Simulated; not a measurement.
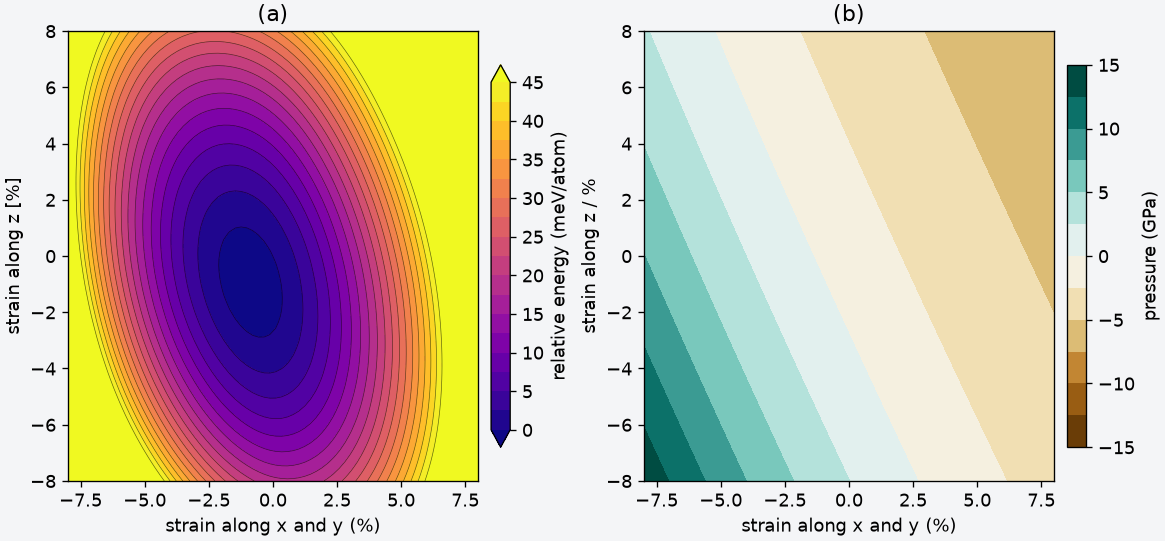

Li2S (Fm-3m, No. 225; 3 atoms in the cell). 
- The cell is strained homogeneously, by one strain along x and y and another along z, with fractional coordinates fixed (x, y and z along the cube axes).
- The first coordinate is: strain along x and y; the second: strain along z.
- Grid: 5 × 5 points.
- Points are written as (first, second).
- Energies: meV/atom, counted from the lowest grid point.
- The reference cell is the one listed in the database, not relaxed at this level.
- Computed with DFT PBEsol, scalar-relativistic, plane waves, PAW. Settings: cutoff 420 eV, k-mesh 8×8×8, gaussian smearing 0.05 eV, no spin polarisation.

Panel (a) is the energy; panel (b) is the computed pressure, in GPa.

Drawn: filled contours, one colour for all values above the top of the scale. Between grid points the surface is interpolated.

How does the pressure vary over the map, and what is it at the lowest grid point?

Answer. It runs from −6.6 GPa at (8 %, 8 %) to 14.4 GPa at (−8 %, −8 %). At the lowest grid point, (0 %, 0 %), it is −1.1 GPa.

| strain along z ↓, strain along x and y → | −8 | −4 | 0 | 4 | 8 |
| --- | --- | --- | --- | --- | --- |
| 8 | 2.7 | −1.0 | −3.6 | −5.4 | −6.6 |
| 4 | 4.9 | 0.6 | −2.5 | −4.6 | −6.1 |
| 0 | 7.6 | 2.5 | −1.1 | −3.7 | −5.4 |
| −4 | 10.7 | 4.8 | 0.5 | −2.5 | −4.6 |
| −8 | 14.4 | 7.5 | 2.5 | −1.0 | −3.6 |
